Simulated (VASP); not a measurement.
# TiS₃: geometry relaxation (part 1 of 5)

System: TiS₃ (P2₁/m, 8 atoms in the cell).
Method: Kohn-Sham DFT of a periodic cell, LDA, VASP PAW LDA potentials, recommended (VASP 6.6.1).

The structure derives from an entry of the Crystallography Open Database. The run did not end well. It belongs to a series of runs on one base structure; here: xc = LDA.

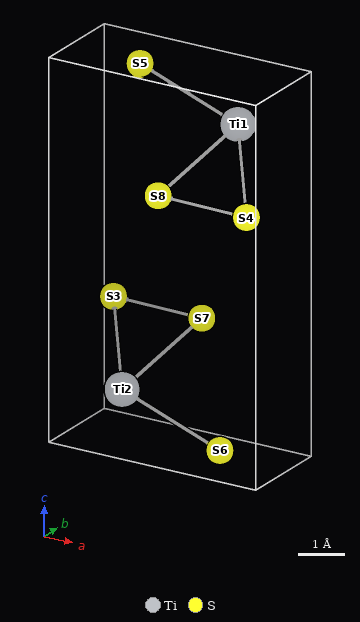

Fig. 1: The structure as given in the input (ball-and-stick view of the cell of the calculation, seen slightly off an axis; atoms are numbered from 1 in the order of the input). Near neighbours in the crystal (not all of them lie inside the picture): Ti has 8 S at 2.44 to 2.64 Å; S has 1 S at 2.12 Å and 2 Ti at 2.49 to 2.52 Å; S has 4 Ti at 2.44 to 2.64 Å.

INCAR:
```
SYSTEM = TiS3
PREC = Accurate
ENCUT = 600
EDIFF = 1E-6
ISMEAR = -1
SIGMA = 0.05
LREAL = .FALSE.
LASPH = .TRUE.
NELM = 80
ALGO = Fast
ISIF = 3
LWAVE = .FALSE.
LCHARG = .FALSE.
IBRION = 2
NSW = 60
EDIFFG = -0.005
```

KPOINTS:
```
Automatic mesh
0
G
  5 6 3
  0 0 0
```

POSCAR:
```
TiS3
1.0
    4.9476000000      0.0000000000      0.0000000000
    0.0000000000      3.3787000000      0.0000000000
   -1.1595383790      0.0000000000      8.6707107643
Ti S
2 6
Direct
    0.7128000000      0.7500000000      0.8490000000
    0.2872000000      0.2500000000      0.1510000000
    0.1117000000      0.7500000000      0.3270000000
    0.8883000000      0.2500000000      0.6730000000
    0.2399000000      0.7500000000      0.9486000000
    0.7601000000      0.2500000000      0.0514000000
    0.5386000000      0.7500000000      0.3236000000
    0.4614000000      0.2500000000      0.6764000000
```

Hardware: 1 thread of AMD EPYC (Zen 4), 64 GiB of memory available, shared host.

Run as:
```bash
cat potpaw_LDA.64/Ti_sv/POTCAR potpaw_LDA.64/S/POTCAR > POTCAR
mpirun -np 1 vasp_std > vasp.out
```

OSZICAR:
```
N       E                     dE             d eps       ncg     rms          rms(c)
DAV:   1     0.686179998679E+03    0.68618E+03   -0.30750E+04  2304   0.186E+03
DAV:   2     0.521558357933E+02   -0.63402E+03   -0.61823E+03  2368   0.487E+02
DAV:   3    -0.519036678183E+02   -0.10406E+03   -0.10076E+03  3648   0.160E+02
DAV:   4    -0.598364964362E+02   -0.79328E+01   -0.79014E+01  3616   0.432E+01
DAV:   5    -0.602706987811E+02   -0.43420E+00   -0.43396E+00  3376   0.829E+00    0.248E+01
RMM:   6    -0.550710870490E+02    0.51996E+01   -0.60070E+01  3430   0.379E+01    0.121E+01
RMM:   7    -0.535754599518E+02    0.14956E+01   -0.55704E+00  2858   0.165E+01    0.871E+00
RMM:   8    -0.537395406688E+02   -0.16408E+00   -0.44232E+00  3209   0.792E+00    0.146E+00
RMM:   9    -0.536880484576E+02    0.51492E-01   -0.72128E-01  3438   0.407E+00    0.972E-01
RMM:  10    -0.537049171664E+02   -0.16869E-01   -0.45399E-01  3372   0.257E+00    0.734E-01
RMM:  11    -0.537111734132E+02   -0.62562E-02   -0.16343E-01  3656   0.161E+00    0.466E-01
RMM:  12    -0.537176805008E+02   -0.65071E-02   -0.83450E-02  3813   0.105E+00    0.327E-01
RMM:  13    -0.537199694539E+02   -0.22890E-02   -0.43564E-02  3831   0.738E-01    0.259E-01
RMM:  14    -0.537214976820E+02   -0.15282E-02   -0.16928E-02  3896   0.516E-01    0.110E-01
RMM:  15    -0.537217616287E+02   -0.26395E-03   -0.67182E-03  3754   0.320E-01    0.778E-02
RMM:  16    -0.537222020297E+02   -0.44040E-03   -0.44952E-03  4042   0.213E-01    0.127E-01
RMM:  17    -0.537223776723E+02   -0.17564E-03   -0.22211E-03  3810   0.154E-01    0.137E-01
RMM:  18    -0.537224845379E+02   -0.10687E-03   -0.14931E-03  3755   0.139E-01    0.868E-02
RMM:  19    -0.537225514217E+02   -0.66884E-04   -0.78613E-04  3862   0.954E-02    0.838E-02
RMM:  20    -0.537225926426E+02   -0.41221E-04   -0.47873E-04  3706   0.679E-02    0.860E-02
RMM:  21    -0.537226235857E+02   -0.30943E-04   -0.30299E-04  3451   0.522E-02    0.100E-01
RMM:  22    -0.537226254032E+02   -0.18174E-05   -0.19225E-04  3384   0.579E-02    0.653E-02
RMM:  23    -0.537226316863E+02   -0.62832E-05   -0.13652E-04  3320   0.455E-02    0.455E-02
RMM:  24    -0.537226361475E+02   -0.44612E-05   -0.81686E-05  3238   0.372E-02    0.278E-02
RMM:  25    -0.537226402048E+02   -0.40573E-05   -0.51232E-05  2782   0.261E-02    0.217E-02
RMM:  26    -0.537226426211E+02   -0.24163E-05   -0.35223E-05  2844   0.233E-02    0.144E-02
RMM:  27    -0.537226444638E+02   -0.18427E-05   -0.28331E-05  3130   0.259E-02    0.387E-03
RMM:  28    -0.537226459142E+02   -0.14504E-05   -0.15476E-05  2338   0.160E-02    0.860E-03
RMM:  29    -0.537226466520E+02   -0.73778E-06   -0.94291E-06  2242   0.117E-02
   1 F= -.53722647E+02 E0= -.53721110E+02  d E =-.537226E+02
       N       E                     dE             d eps       ncg     rms          rms(c)
DAV:   1    -0.560230374228E+02   -0.23004E+01   -0.11265E+02  2716   0.988E+01    0.214E+01
RMM:   2    -0.538267102999E+02    0.21963E+01   -0.17259E+01  3019   0.302E+01    0.784E+00
RMM:   3    -0.533755251439E+02    0.45119E+00   -0.33469E+00  3012   0.126E+01    0.344E+00
RMM:   4    -0.533623008503E+02    0.13224E-01   -0.19644E+00  3173   0.886E+00    0.165E+00
RMM:   5    -0.534015856817E+02   -0.39285E-01   -0.43287E-01  3627   0.397E+00    0.126E+00
RMM:   6    -0.534246186924E+02   -0.23033E-01   -0.21127E-01  3835   0.190E+00    0.107E+00
RMM:   7    -0.534349136625E+02   -0.10295E-01   -0.63901E-02  3691   0.150E+00    0.498E-01
RMM:   8    -0.534346412797E+02    0.27238E-03   -0.55234E-02  3639   0.120E+00    0.417E-01
RMM:   9    -0.534382141929E+02   -0.35729E-02   -0.42363E-02  3979   0.706E-01    0.177E-01
RMM:  10    -0.534392975215E+02   -0.10833E-02   -0.12685E-02  4050   0.427E-01    0.205E-01
RMM:  11    -0.534403697073E+02   -0.10722E-02   -0.10651E-02  3896   0.333E-01    0.198E-01
RMM:  12    -0.534408335542E+02   -0.46385E-03   -0.47328E-03  3861   0.243E-01    0.186E-01
RMM:  13    -0.534411162406E+02   -0.28269E-03   -0.29142E-03  4038   0.177E-01    0.159E-01
RMM:  14    -0.534412349503E+02   -0.11871E-03   -0.14867E-03  3902   0.128E-01    0.141E-01
RMM:  15    -0.534412775821E+02   -0.42632E-04   -0.85560E-04  3734   0.988E-02    0.126E-01
RMM:  16    -0.534413134798E+02   -0.35898E-04   -0.64482E-04  3705   0.828E-02    0.104E-01
RMM:  17    -0.534413130209E+02    0.45886E-06   -0.35214E-04  3552   0.735E-02    0.729E-02
RMM:  18    -0.534413268593E+02   -0.13838E-04   -0.33023E-04  3531   0.650E-02    0.415E-02
RMM:  19    -0.534413361718E+02   -0.93125E-05   -0.16208E-04  3587   0.472E-02    0.255E-02
RMM:  20    -0.534413454374E+02   -0.92656E-05   -0.12470E-04  3343   0.370E-02    0.157E-02
RMM:  21    -0.534413492814E+02   -0.38440E-05   -0.77757E-05  3412   0.342E-02    0.562E-03
RMM:  22    -0.534413549824E+02   -0.57009E-05   -0.62358E-05  2582   0.246E-02    0.629E-03
RMM:  23    -0.534413580727E+02   -0.30904E-05   -0.35317E-05  2402   0.195E-02    0.680E-03
RMM:  24    -0.534413604803E+02   -0.24076E-05   -0.26843E-05  2204   0.159E-02    0.666E-03
RMM:  25    -0.534413619327E+02   -0.14524E-05   -0.17354E-05  2115   0.134E-02    0.556E-03
RMM:  26    -0.534413629949E+02   -0.10622E-05   -0.12662E-05  2078   0.121E-02    0.444E-03
RMM:  27    -0.534413636808E+02   -0.68588E-06   -0.92068E-06  2038   0.107E-02
   2 F= -.53441364E+02 E0= -.53437520E+02  d E =0.281283E+00
       N       E                     dE             d eps       ncg     rms          rms(c)
DAV:   1    -0.549279222579E+02   -0.14866E+01   -0.40363E+01  2928   0.598E+01    0.112E+01
RMM:   2    -0.545194744342E+02    0.40845E+00   -0.11960E+01  3142   0.229E+01    0.523E+00
RMM:   3    -0.539019833781E+02    0.61749E+00   -0.15009E+00  2921   0.940E+00    0.329E+00
RMM:   4    -0.539320670534E+02   -0.30084E-01   -0.14305E+00  3129   0.542E+00    0.150E+00
RMM:   5    -0.538835006663E+02    0.48566E-01   -0.33045E-01  3210   0.356E+00    0.668E-01
RMM:   6    -0.538966926801E+02   -0.13192E-01   -0.14586E-01  3645   0.172E+00    0.370E-01
RMM:   7    -0.539041075122E+02   -0.74148E-02   -0.75869E-02  3799   0.100E+00    0.257E-01
RMM:   8    -0.539049529631E+02   -0.84545E-03   -0.19900E-02  3632   0.746E-01    0.125E-01
RMM:   9    -0.539057970613E+02   -0.84410E-03   -0.13406E-02  3733   0.473E-01    0.660E-02
RMM:  10    -0.539067888549E+02   -0.99179E-03   -0.10910E-02  4063   0.337E-01    0.275E-02
RMM:  11    -0.539071088147E+02   -0.31996E-03   -0.41898E-03  3916   0.235E-01    0.274E-02
RMM:  12    -0.539074904863E+02   -0.38167E-03   -0.41423E-03  4040   0.181E-01    0.193E-02
RMM:  13    -0.539076475546E+02   -0.15707E-03   -0.19182E-03  3864   0.131E-01    0.778E-03
RMM:  14    -0.539077513606E+02   -0.10381E-03   -0.11896E-03  3824   0.101E-01    0.482E-03
RMM:  15    -0.539078180355E+02   -0.66675E-04   -0.75993E-04  3522   0.785E-02    0.558E-03
RMM:  16    -0.539078657125E+02   -0.47677E-04   -0.53737E-04  3307   0.627E-02    0.987E-03
RMM:  17    -0.539078938646E+02   -0.28152E-04   -0.32691E-04  3103   0.508E-02    0.109E-02
RMM:  18    -0.539079149726E+02   -0.21108E-04   -0.24315E-04  3113   0.432E-02    0.957E-03
RMM:  19    -0.539079287900E+02   -0.13817E-04   -0.16074E-04  3040   0.358E-02    0.940E-03
RMM:  20    -0.539079389794E+02   -0.10189E-04   -0.11418E-04  2878   0.299E-02    0.117E-02
RMM:  21    -0.539079451817E+02   -0.62023E-05   -0.74721E-05  2818   0.254E-02    0.109E-02
RMM:  22    -0.539079497976E+02   -0.46159E-05   -0.53286E-05  2698   0.218E-02    0.116E-02
RMM:  23    -0.539079528466E+02   -0.30490E-05   -0.35906E-05  2512   0.189E-02    0.120E-02
RMM:  24    -0.539079548156E+02   -0.19690E-05   -0.25028E-05  2547   0.169E-02    0.118E-02
RMM:  25    -0.539079561802E+02   -0.13646E-05   -0.17645E-05  2478   0.151E-02    0.116E-02
RMM:  26    -0.539079571922E+02   -0.10120E-05   -0.12760E-05  2329   0.137E-02    0.118E-02
RMM:  27    -0.539079578667E+02   -0.67452E-06   -0.87477E-06  2163   0.126E-02
   3 F= -.53907958E+02 E0= -.53905536E+02  d E =-.185311E+00
       N       E                     dE             d eps       ncg     rms          rms(c)
DAV:   1    -0.539083096232E+02   -0.35243E-03   -0.79298E-03  3072   0.820E-01    0.162E-01
RMM:   2    -0.539081754997E+02    0.13412E-03   -0.18662E-03  3107   0.289E-01    0.677E-02
RMM:   3    -0.539080903173E+02    0.85182E-04   -0.28716E-04  2970   0.127E-01    0.431E-02
RMM:   4    -0.539080817627E+02    0.85545E-05   -0.18191E-04  2960   0.785E-02    0.109E-02
RMM:   5    -0.539080838019E+02   -0.20391E-05   -0.43884E-05  3424   0.346E-02    0.922E-03
RMM:   6    -0.539080853109E+02   -0.15090E-05   -0.16781E-05  2804   0.165E-02    0.620E-03
RMM:   7    -0.539080857743E+02   -0.46340E-06   -0.33610E-06  1903   0.107E-02
   4 F= -.53908086E+02 E0= -.53905642E+02  d E =-.185439E+00
       N       E                     dE             d eps       ncg     rms          rms(c)
DAV:   1    -0.539082467768E+02   -0.16147E-03   -0.80427E-03  3168   0.838E-01    0.158E-01
RMM:   2    -0.539081330629E+02    0.11371E-03   -0.20200E-03  3145   0.297E-01    0.691E-02
RMM:   3    -0.539080456831E+02    0.87380E-04   -0.29349E-04  2983   0.129E-01    0.425E-02
RMM:   4    -0.539080421310E+02    0.35521E-05   -0.19933E-04  3039   0.782E-02    0.116E-02
RMM:   5    -0.539080439806E+02   -0.18497E-05   -0.49165E-05  3400   0.357E-02    0.923E-03
RMM:   6    -0.539080457083E+02   -0.17277E-05   -0.18585E-05  2935   0.179E-02    0.586E-03
RMM:   7    -0.539080461792E+02   -0.47083E-06   -0.33748E-06  1865   0.112E-02
   5 F= -.53908046E+02 E0= -.53905580E+02  d E =-.185400E+00
       N       E                     dE             d eps       ncg     rms          rms(c)
DAV:   1    -0.538984043826E+02    0.96413E-02   -0.15335E+00  2860   0.170E+01    0.564E-01
RMM:   2    -0.539116575379E+02   -0.13253E-01   -0.19714E-01  2987   0.312E+00    0.254E-01
RMM:   3    -0.539145306852E+02   -0.28731E-02   -0.43508E-02  3408   0.138E+00    0.149E-01
RMM:   4    -0.539148769262E+02   -0.34624E-03   -0.91514E-03  3700   0.633E-01    0.103E-01
RMM:   5    -0.539149145318E+02   -0.37606E-04   -0.33856E-03  3651   0.355E-01    0.586E-02
RMM:   6    -0.539150501294E+02   -0.13560E-03   -0.19658E-03  3758   0.206E-01    0.257E-02
RMM:   7    -0.539151010425E+02   -0.50913E-04   -0.81789E-04  3719   0.123E-01    0.240E-02
RMM:   8    -0.539151524912E+02   -0.51449E-04   -0.53896E-04  3911   0.815E-02    0.155E-02
RMM:   9    -0.538463211856E+02    0.68831E-01    0.98192E+00  3792   0.574E-02    0.917E-02
RMM:  10    -0.538463297329E+02   -0.85473E-05   -0.18099E-04  3636   0.407E-02    0.921E-02
RMM:  11    -0.538463370419E+02   -0.73090E-05   -0.80474E-05  3203   0.290E-02    0.922E-02
RMM:  12    -0.538463394022E+02   -0.23603E-05   -0.56257E-05  2978   0.233E-02    0.915E-02
RMM:  13    -0.538463432947E+02   -0.38925E-05   -0.39311E-05  3205   0.237E-02    0.916E-02
RMM:  14    -0.538463380023E+02    0.52924E-05   -0.27353E-05  3388   0.274E-02    0.917E-02
RMM:  15    -0.538463406703E+02   -0.26679E-05   -0.41722E-05  3389   0.253E-02    0.938E-02
RMM:  16    -0.538463577736E+02   -0.17103E-04   -0.14237E-05  2975   0.156E-02    0.959E-02
RMM:  17    -0.538463217620E+02    0.36012E-04   -0.12144E-04  3842   0.523E-02    0.102E-01
RMM:  18    -0.538463106583E+02    0.11104E-04   -0.40032E-05  3098   0.205E-02    0.104E-01
RMM:  19    -0.538463094136E+02    0.12447E-05   -0.48964E-06  2132   0.980E-03    0.104E-01
RMM:  20    -0.538463116603E+02   -0.22467E-05   -0.41994E-06  2058   0.836E-03    0.105E-01
RMM:  21    -0.538462922432E+02    0.19417E-04   -0.64208E-06  2475   0.984E-03    0.105E-01
RMM:  22    -0.538461792541E+02    0.11299E-03   -0.82107E-05  3758   0.441E-02    0.103E-01
RMM:  23    -0.538461425627E+02    0.36691E-04   -0.79894E-05  3802   0.359E-02    0.101E-01
RMM:  24    -0.538461431405E+02   -0.57775E-06   -0.11950E-05  2315   0.110E-02    0.100E-01
RMM:  25    -0.538461423474E+02    0.79306E-06   -0.27323E-06  1824   0.725E-03
   6 F= -.53846142E+02 E0= -.53844025E+02  d E =0.619038E-01
       N       E                     dE             d eps       ncg     rms          rms(c)
DAV:   1    -0.538461097151E+02    0.33425E-04   -0.49876E-03  3072   0.963E-01    0.111E-01
RMM:   2    -0.538669982911E+02   -0.20889E-01   -0.95610E-04  2975   0.190E-01    0.101E-01
RMM:   3    -0.539065408530E+02   -0.39543E-01   -0.41471E-01  3138   0.162E-01    0.588E-02
RMM:   4    -0.539132452300E+02   -0.67044E-02   -0.69805E-02  3210   0.816E-02    0.400E-02
RMM:   5    -0.539148121426E+02   -0.15669E-02   -0.17508E-02  3307   0.582E-02    0.194E-02
RMM:   6    -0.539150317132E+02   -0.21957E-03   -0.29548E-03  3377   0.320E-02    0.963E-03
RMM:   7    -0.539152184242E+02   -0.18671E-03   -0.20478E-03  2943   0.196E-02    0.421E-03
RMM:   8    -0.539152673023E+02   -0.48878E-04   -0.65506E-04  2235   0.134E-02    0.208E-03
RMM:   9    -0.539152933668E+02   -0.26064E-04   -0.31424E-04  1914   0.102E-02    0.128E-03
RMM:  10    -0.539153067944E+02   -0.13428E-04   -0.16056E-04  1814   0.854E-03    0.464E-04
RMM:  11    -0.539153105565E+02   -0.37621E-05   -0.53275E-05  1713   0.779E-03    0.465E-04
RMM:  12    -0.539153132978E+02   -0.27413E-05   -0.32645E-05  1473   0.729E-03    0.395E-04
RMM:  13    -0.539153138709E+02   -0.57303E-06   -0.97260E-06  1502   0.720E-03
   7 F= -.53915314E+02 E0= -.53912378E+02  d E =-.726769E-02
       N       E                     dE             d eps       ncg     rms          rms(c)
DAV:   1    -0.539152320048E+02    0.81293E-04   -0.19830E-02  2900   0.193E+00    0.638E-02
RMM:   2    -0.539154055130E+02   -0.17351E-03   -0.25658E-03  2988   0.356E-01    0.293E-02
RMM:   3    -0.539154440399E+02   -0.38527E-04   -0.57813E-04  3428   0.158E-01    0.167E-02
RMM:   4    -0.539154489015E+02   -0.48616E-05   -0.12149E-04  3653   0.718E-02    0.113E-02
RMM:   5    -0.539154496043E+02   -0.70281E-06   -0.47218E-05  3457   0.407E-02    0.641E-03
RMM:   6    -0.539154515568E+02   -0.19525E-05   -0.27830E-05  3456   0.244E-02    0.277E-03
RMM:   7    -0.539154522767E+02   -0.71985E-06   -0.11921E-05  2649   0.147E-02    0.265E-03
RMM:   8    -0.539154526504E+02   -0.37371E-06   -0.48243E-06  1931   0.108E-02
   8 F= -.53915453E+02 E0= -.53912471E+02  d E =-.740647E-02
       N       E                     dE             d eps       ncg     rms          rms(c)
DAV:   1    -0.539144637482E+02    0.98853E-03   -0.79214E-02  2888   0.385E+00    0.128E-01
RMM:   2    -0.539151599781E+02   -0.69623E-03   -0.10264E-02  2986   0.711E-01    0.586E-02
RMM:   3    -0.539153117756E+02   -0.15180E-03   -0.22827E-03  3417   0.315E-01    0.333E-02
RMM:   4    -0.539153309866E+02   -0.19211E-04   -0.48154E-04  3697   0.144E-01    0.226E-02
RMM:   5    -0.539153341230E+02   -0.31364E-05   -0.18461E-04  3647   0.811E-02    0.129E-02
RMM:   6    -0.539153416508E+02   -0.75278E-05   -0.10755E-04  3719   0.473E-02    0.575E-03
RMM:   7    -0.539153446325E+02   -0.29818E-05   -0.46253E-05  3522   0.286E-02    0.526E-03
RMM:   8    -0.539153473237E+02   -0.26911E-05   -0.28725E-05  2982   0.194E-02    0.339E-03
RMM:   9    -0.539153480098E+02   -0.68617E-06   -0.11567E-05  2702   0.143E-02    0.163E-03
RMM:  10    -0.539153485556E+02   -0.54572E-06   -0.71688E-06  2235   0.117E-02
   9 F= -.53915349E+02 E0= -.53912286E+02  d E =-.730238E-02
       N       E                     dE             d eps       ncg     rms          rms(c)
DAV:   1    -0.539150574987E+02    0.29051E-03   -0.39569E-02  2860   0.271E+00    0.909E-02
RMM:   2    -0.539153903108E+02   -0.33281E-03   -0.49710E-03  2981   0.497E-01    0.418E-02
RMM:   3    -0.539154602614E+02   -0.69951E-04   -0.10852E-03  3371   0.218E-01    0.233E-02
RMM:   4    -0.539154689355E+02   -0.86741E-05   -0.22470E-04  3675   0.994E-02    0.157E-02
RMM:   5    -0.539154697501E+02   -0.81456E-06   -0.79391E-05  3540   0.546E-02    0.919E-03
RMM:   6    -0.539154726460E+02   -0.28960E-05   -0.45309E-05  3576   0.319E-02    0.384E-03
```

The LDA cell relaxation behind this (8 atoms in its input) was stopped at its time limit after 60 min of wall time on one MPI rank of AMD EPYC 9R14 (Zen 4). The machine was shared, so the time is rough.
